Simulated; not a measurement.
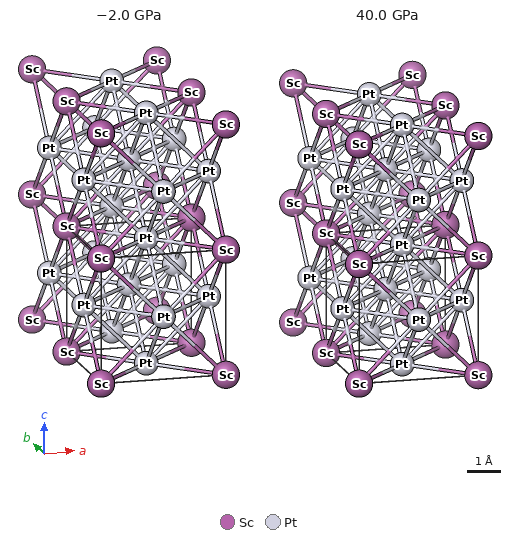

Crystalline ScPt3 (set up in Pm-3m), relaxed (cell and atoms) at several target pressures. The picture shows the first and the last member. The picture is a ball-and-stick view of the cell of the calculation, repeated 1 × 2 × 2 with one cell outlined, seen slightly off an axis.

Computed with an electronic-structure code: DFT PBEsol, scalar-relativistic, plane waves, PAW. (plane-wave cutoff 420 eV; k-point mesh 10 × 10 × 10 at −2.0 to 20.0, 12 × 12 × 12 at 40.0 GPa; occupations gaussian; smearing width 0.1 eV; no spin polarisation; cell and atoms relaxed; force threshold 0.008 eV/Å)

| pressure (GPa) | volume (Å³/atom) | a (Å) |
| --- | --- | --- |
| −2.0 | 15.562 | 3.963 |
| 0.0 | 15.424 | 3.951 |
| 2.0 | 15.293 | 3.940 |
| 5.0 | ? | ? |
| 10.0 | 14.825 | 3.900 |
| 20.0 | 14.340 | 3.857 |
| 40.0 | 13.575 | 3.787 |

Question: One row is withheld. What does the calculation give there?

Answer: Murnaghan's form V = V₀(1 + B′P/B₀)^(−1/B′), with V₀ = 15.424 Å³ from the row at zero pressure, fits the other rows with B₀ = 231 GPa and B′ = 4.56 (largest miss 0.002 Å³). At 5.0 GPa it gives 15.424 × (1 + 4.56 × 5.0/231)^(−1/4.56) = 15.109 Å³ per atom. The calculation gives 15.107 Å³/atom (a = 3.924 Å). The estimate is 0.002 Å³/atom too high. From the first member to the last: Pt–Sc 2.802 → 2.678 Å, Pt–Pt 2.802 → 2.678 Å.

The whole series:

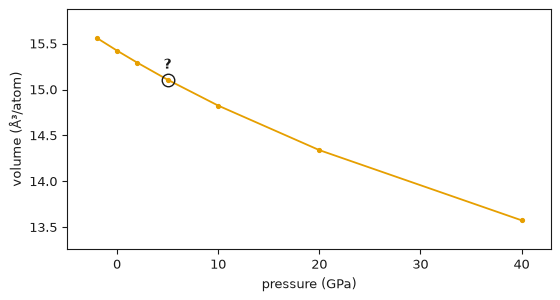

Whether another phase lies lower wasn't checked.

Cost: 7 of the runs behind this (inputs of 4 atoms) needed 6.6 to 34 s of wall time each (median 9.2 s), on one thread of AMD EPYC 9R45 (Zen 5) or Arm Neoverse V1. For example: PBEsol cell relaxation, 34 s. Launch command of the longest: `dft run input.yaml --threads 1 --pin off --max-ram 3072MiB --backend cpu --events-out ev --progress --plain --runs-dir out`. The hosts were shared, and the program was a development build.
